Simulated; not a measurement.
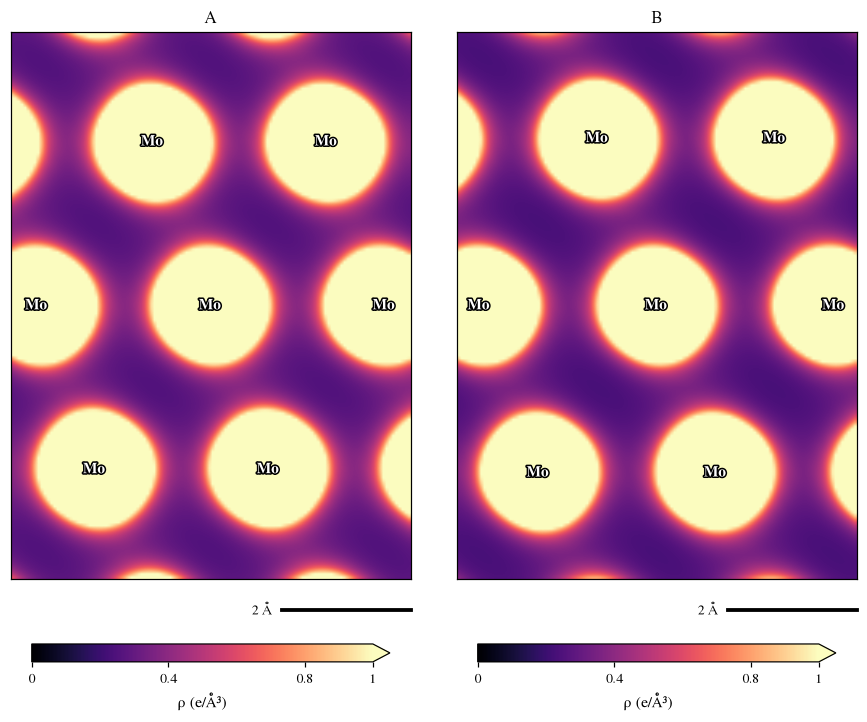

Mo. The valence pseudo-density of two cells that differ in size, on the (010) plane of each (indices in the axes of the calculation cell), at one length scale and on one colour scale: B has 16.2 Å³ an atom and A 15.3.

Method: Kohn-Sham DFT of a periodic cell, PBEsol, built-in PAW.

The density is the valence pseudo-density of a PAW calculation; it isn't the true density close to the nuclei.

The larger cell:

```
Mo
1.0
    -1.59430    1.59430    1.59430
     1.59430   -1.59430    1.59430
     1.59430    1.59430   -1.59430
Mo
1
Cartesian
  0.0000 0.0000 0.0000
```

The smaller cell: a = 2.706 Å, b = 2.706 Å, c = 2.706 Å, α = 109.47°, β = 109.47°, γ = 109.47°.

What changes from the larger cell to the smaller?

Answer. From the larger cell to the smaller, Mo–Mo goes from 2.76 to 2.71 Å, and the density at its midpoint from 0.36 to 0.39 e/Å³; the pressure goes from −14 to 1.2 GPa.

Cost: of two timed runs behind this (PBEsol single point), the shorter needed 2.4 s of wall time and the longer 2.6 s, on one thread of Intel Xeon at 2.3 GHz. The hosts were shared with other jobs. The program was a development build.
